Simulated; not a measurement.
BaScO2F. A set of calculations on one system.

Space group P4/mmm. The cell comes from a database of computed structures, not from a measurement.

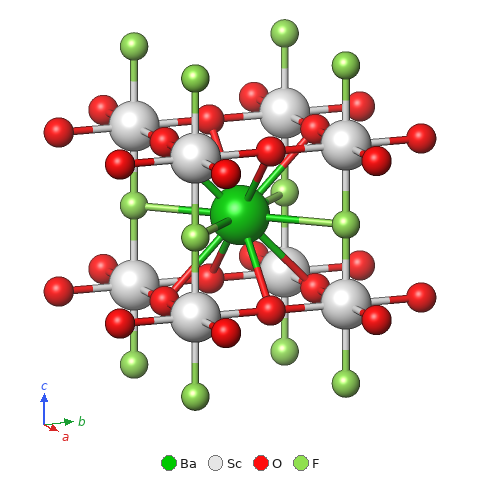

The conventional cell.

Input file:

```
crystal:
  lattice:
    - [4.206947, 0.0, 0.0]
    - [0.0, 4.206947, 0.0]
    - [0.0, 0.0, 4.211413]
  atoms:
    - { symbol: Ba, position: [0.5, 0.5, 0.5] }
    - { symbol: Sc, position: [0.0, 0.0, 0.0] }
    - { symbol: O, position: [0.5, 0.0, 0.0] }
    - { symbol: O, position: [0.0, 0.5, 0.0] }
    - { symbol: F, position: [0.0, 0.0, 0.5] }
basis:
  ecutwfc: 500
  fft_grid_basis: typed
kpoints:
  mp_grid: { grid: [6, 6, 6] }
hamiltonian:
  xc: pbe
scf:
  occupations: { method: gaussian, width: 0.05 }
output:
  forces: true
  stress: true
  eigenvalues: true
  bader: true
  write_density: true
  volumetric_format: npy
  elf: true
```

Command:

```sh
dft run input.yaml --threads 2 --pin off --max-ram 4096MiB --backend cpu --events-out ev --progress --plain --runs-dir out
```

The picture shows the conventional cell (a = 4.21 Å, b = 4.21 Å, c = 4.21 Å, α = 90.00°, β = 90.00°, γ = 90.00°).

The calculation used DFT PBE, scalar-relativistic, plane waves, PAW.

Core electrons are frozen (PAW), so the maps are meaningful between the atoms, not at the nuclei.

Part 1: Bonding charge

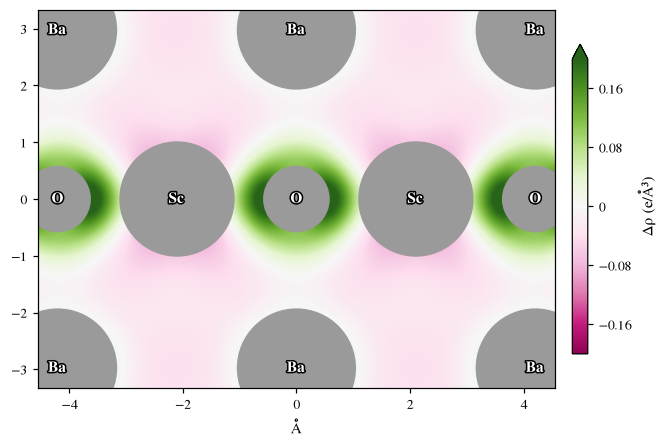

*Deformation density (self-consistent density less superposed neutral spherical atoms): a map on the (101̄) plane of the conventional cell, with grey discs over the atomic cores. Cores are masked to 1.0 Å (Ba), 1.0 Å (Sc), 0.6 Å (O) and 0.6 Å (F).*

Question: Read the map: where is density gained and where lost?

Answer: O–Sc (2.10 Å): Δρ is +0.08 e/Å³ at the midpoint (close to a masked core, so read it with care).
- F–Sc (2.11 Å): Δρ is +0.005 e/Å³ at the midpoint (close to a masked core, so read it with care) (this contact isn't in the plane drawn).
- Ba–F (2.97 Å): Δρ is −0.02 e/Å³ at the midpoint, so little or no bond charge builds up halfway (this contact isn't in the plane drawn).
- Ba–O (2.98 Å): Δρ is about zero at the midpoint, so little or no bond charge builds up halfway.
- Over the whole cell, outside the masked cores, the largest gain, 0.21 e/Å³, lies 0.7 Å from an oxygen nucleus, and the largest loss lies at the edge of the masked core of Sc.
- The rearranged charge, half the integral of |Δρ|, is about 0.26 e an atom.
- Bader charges: Ba +1.56, Sc +2.03, O −1.38 and F −0.82 e.

Part 2: Doping

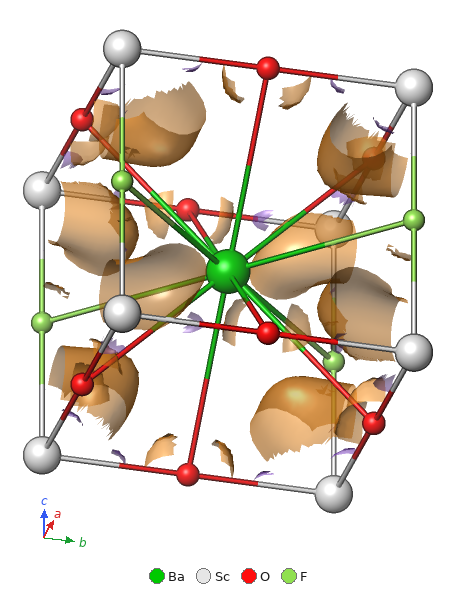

Where the extra electron sits when 0.1 electron is added to the 5-atom cell of the calculation (uniform compensating background, atoms fixed); the change of density for each carrier, counted positive where the carrier is: orange surfaces at +0.015 and purple ones at −0.015 1/Å³, in the conventional cell seen at an oblique angle (the regions close to the nuclei are left out). Cores are masked to 1.0 Å (Ba), 1.0 Å (Sc), 0.6 Å (O) and 0.6 Å (F).

Question: Where does the doped charge go?

Answer: Summed over atomic cells sized by the Bader volumes, the added electron divides as Sc about 30 %, O about 30 %, Ba about 25 % and F about 15 %; the most favoured element is Sc, which fills 10 % of the volume. Over the whole cell, outside the cores, it is densest at the edge of the masked core of Sc. The counter-flow of charge adds up to under 0.1 e for each carrier. These are shares of the net change, screening included; the states that take the carrier can be more concentrated.

Part 3: Change of volume

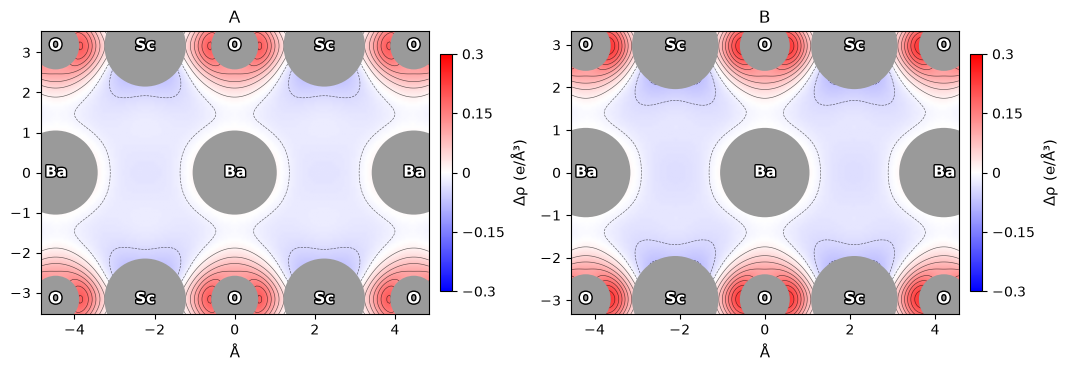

BaScO2F: deformation density on the (011) plane of the conventional cell at two volumes, with the same fractional coordinates and one colour scale. Grey discs cover the cores.

Question: Which panel is the larger cell, by how much, and what changes?

Answer: A is the larger cell: A has 120 % of the volume of B.
The pressure is −1 GPa in B and −14 GPa in A.
Bader charges in B: Ba +1.56, Sc +2.03, O −1.38 and F −0.82 e; in A: Ba +1.59, Sc +2.04, O −1.40 and F −0.84 e.
The rearranged charge is 0.26 e an atom in B and 0.27 e in A.

Part 4: Putting it together

The two pressures give a mean stiffness −ΔP/Δln V of about 73 GPa over this range, with the atoms held at their fractional positions.

Run times: 3 timed runs behind this (inputs of 5 atoms) needed 27 to 31 s of wall time each, on 2 threads of Arm Neoverse N1. The hosts were shared, so the times are rough. The program was a development build.
